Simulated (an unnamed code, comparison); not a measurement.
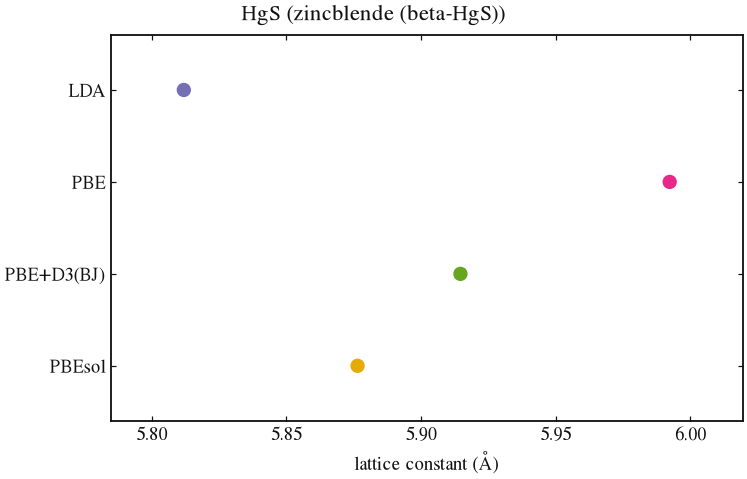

The plot gives the lattice constant a (F-43m, standard setting) of HgS (zincblende (beta-HgS)), space group F-43m (No. 216) by several levels of theory; the measured value is left out.

Method: density functional and related methods for the ideal system with static nuclei, beside a published experiment (unnamed code).

- measurement temperature: 295 K

The measurement: literature experimental value.

Settings: LDA: 420 eV, k mesh 12×12×12, own relaxed cell; PBE: 420 eV, k mesh 12×12×12, own relaxed cell; PBE+D3(BJ): 420 eV, k mesh 12×12×12, own relaxed cell; PBEsol: 420 eV, k mesh 12×12×12, own relaxed cell.

Where does the measured value lie?

Answer. The measured value is 5.841 Å. About equally near: LDA; PBEsol. From nearest to farthest: LDA 5.812 (−0.5 %); PBEsol 5.876 (+0.6 %); PBE+D3(BJ) 5.915 (+1.3 %); PBE 5.992 (+2.6 %) (values in Å). The measurement lies within the span of the levels: LDA falls short and PBE overshoots, the usual pattern of over- and underbinding.

Note: measured value quoted from an earlier experiment; about the measurement: measurement temperature only approximate (~295 K); about the measurement and the calculation: same cubic lattice constant of the same zincblende phase; measured near 295 K, computed with static nuclei; runs made as convergence tests (coarser mesh, lower cutoff, thinner slab) are left out here.

Notes kept with the whole set of runs made for this paper; some concern runs or levels that aren't shown here:
- Warning in the output of PBE, cutoff lowered to 240 eV probe on 6×6×6, PBE, cutoff lowered to 240 eV relax on 12×12×12, PBE, cutoff lowered to 240 eV tightm on 12×12×12: Warning: basis.ecutwfc = 240 eV is below the records' recommended 420 eV, and the density's cutoff is lower with it unless basis.ecutrho_ratio is high enough to keep the records' density cutoff: compare with a run at a higher cutoff
- Cells, moduli and phonons were computed without spin-orbit coupling.
- The levels marked 'coarse k mesh' or 'cutoff lowered' are unconverged on purpose, to show what the saving costs.
- The runs used are flagged as follows: the cutoff lies below the one recommended for the datasets (PBE, cutoff lowered to 240 eV probe on 6×6×6, PBE, cutoff lowered to 240 eV relax on 12×12×12, PBE, cutoff lowered to 240 eV tightm on 12×12×12).
- The levels differ in their occupations: smearing of 0.15 eV for PBE, coarse k mesh, PBE, cutoff lowered to 240 eV, PBE, PBEsol; smearing of 0.1 eV for LDA, PBE+D3(BJ).
- No r2SCAN level is shown for this crystal: those runs are withheld from this collection, and values built on them are left out with them.

Wall-clock times with 2 atoms in the input, where recorded: PBEsol single point, 1.5 s; PBE single point (2 runs), 1.5 to 2.1 s each; PBE cell relaxation (6 runs), 7.2 s to 1.8 min each; PBEsol cell relaxation (2 runs), 13 to 18 s each; PBE+D3(BJ) cell relaxation, 39 s; LDA cell relaxation, 49 s. They ran on one thread of various Arm Neoverse and Intel Xeon processors. Launch command: `dft run input.yaml --threads 1 --pin off --max-ram 2560MiB --backend cpu --events-out ev --progress --plain --runs-dir out`. The times give a sense of scale, and aren't a controlled comparison. The hosts were shared, and the unnamed code was a development build.
